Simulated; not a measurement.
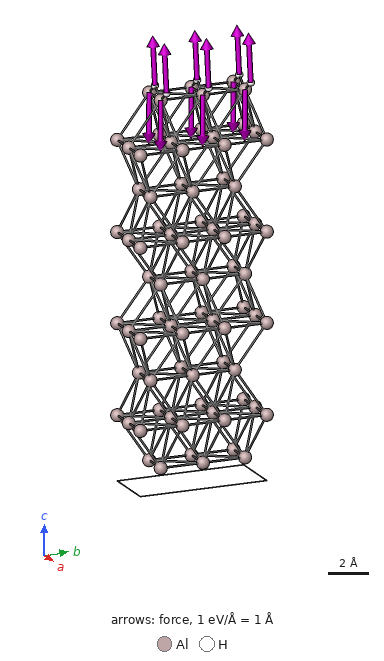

Starting geometry of a slab of composition Al$_{9}$H (cut from the P6_3/mmc phase) with the computed forces as purple arrows. A ball-and-stick model of the 2 × 3 repeat of the cell, outlined in the plane, without the vacuum, seen slightly off an axis.

Case: H put at a bridge Al-Al site. The slab is the (0 0 1) face of Al with H on it. 4 atoms are held fixed.

Level of theory: DFT PBEsol, scalar-relativistic, plane waves, PAW.

Input
```yaml
crystal:
  lattice:
    - [2.8362844918, 0.0, 0.0]
    - [-1.4181422459, 2.4562944222, 0.0]
    - [0.0, 0.0, 37.6442989127]
  atoms:
    - { symbol: Al, position: [0.3333333333, 0.6666666667, 0.2257978033] }
    - { symbol: Al, position: [0.0, 0.0, 0.2877072405] }
    - { symbol: Al, position: [0.6666666667, 0.3333333333, 0.3496166779] }
    - { symbol: Al, position: [0.0, 0.0, 0.4115261152] }
    - { symbol: Al, position: [0.3333333333, 0.6666666667, 0.4729161241] }
    - { symbol: Al, position: [0.0, 0.0, 0.5342805567] }
    - { symbol: Al, position: [0.6666666667, 0.3333333333, 0.5966221361] }
    - { symbol: Al, position: [0.0, 0.0, 0.6583877017] }
    - { symbol: Al, position: [0.3333333333, 0.6666666667, 0.7209215678] }
    - { symbol: H, position: [-0.1666666667, -0.3333333333, 0.7357976584] }
basis:
  ecutwfc: 420
kpoints:
  mp_grid: { grid: [12, 12, 1] }
hamiltonian:
  xc: pbesol
scf:
  occupations: { method: gaussian, width: 0.1 }
output:
  forces: true
  eigenvalues: true
  write_density: true
  write_potential: true
  elf: true
  volumetric_format: npy
relax:
  adjacent_minimum: "off"
  f_tol: 0.03
  max_steps: 70
  constraints: [{ sites: [0, 1, 2, 3] }]
efield:
  axis: 3
  dipole_correction: true
  ramp_width: 0.04
```

Run as
```bash
dft run input.yaml --threads 1 --pin off --max-ram 2560MiB --backend cpu --events-out ev --progress --plain --runs-dir out
```

Question: Is this structure relaxed? If not, where do the atoms go?

Answer: It isn't relaxed: the largest force vector, on Al9, is 2.66 eV/Å. The final displacements follow the starting forces only in part (cosine between the two patterns 0.42). After 6 accepted moves (7 points after the start) the energy has fallen by 0.892 eV per cell of the calculation. Largest force component left free by the constraints: 2.7 eV/Å at the start, 0.014 eV/Å at the end. 1 step only repeated the SCF at the same geometry. The largest move is that of H10, 0.76 Å at 67° to the normal (+c side). Largest moves by element: H 0.76 Å, Al 0.19 Å. The cell stays as it was. Some distances before and after: Al9–H10 2.519 → 1.918 Å, Al9–H10 (another image) 1.525 → 1.918 Å, Al8–Al9 2.868 → 2.769 Å, Al7–Al8 2.844 → 2.872 Å. Bond angles that change, for instance: Al9–H10–Al9 136.9° → 95.4°. Cost: 10 min on 1 thread of Intel(R) Xeon(R) Processor @ 2.50GHz (Skylake/Cascade Lake) (shared host), peak memory 0.59 GiB.

Limits of the set-up: the periodic images lie only 2.8 Å apart, so the values are limited by the cell's size.
